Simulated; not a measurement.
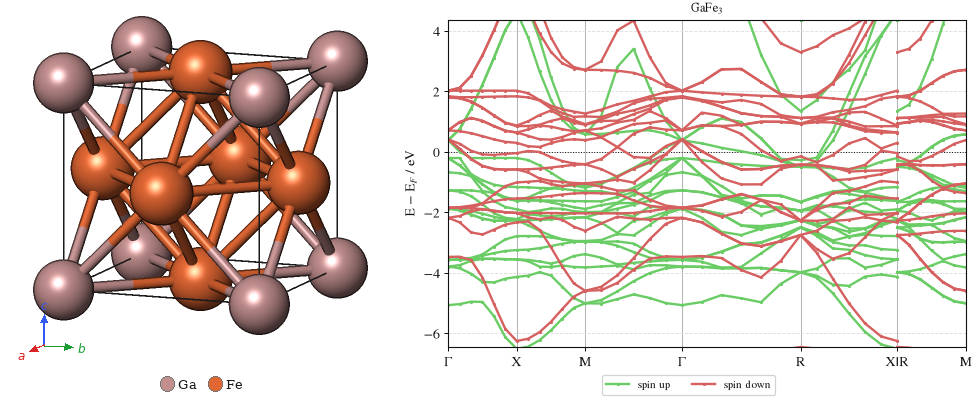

Band structure, beside the structure. Energies are counted from the Fermi level. The path has few k points, so lines between them are rough.

System: GaFe3, space group Pm-3m, 4 atoms in the cell, GaFe3 type.

Space group Pm-3m (No. 221). a = 3.701 Å, b = 3.701 Å, c = 3.701 Å, α = 90.00°, β = 90.00°, γ = 90.00°
```
atom  site  symmetry       x       y       z
  Ga    1a      m-3m  0.0000  0.0000  0.0000
  Fe    3c    4/mm.m  0.0000  0.5000  0.5000
```

DFT PBE, scalar-relativistic, plane waves, PAW, spin-polarised, 8×8×8 k mesh, 420 eV cutoff, Gaussian smearing of 0.05 eV.

**Metal, semiconductor or insulator?**

A metal: bands cross the Fermi level along this path.

**Which levels at R lie nearest to the Fermi level?**

At R the nearest levels lie 0.15 eV below and 0.93 eV above the Fermi level.

The cell is at −6 GPa in this functional.

Cost: the PBE single point behind this (4 atoms in its input) needed 1.7 min of wall time on 4 threads of Intel Xeon Platinum 8488C (Sapphire Rapids), with a peak memory of 1.3 GiB. The host was shared, so the time is rough. The program was a development build.
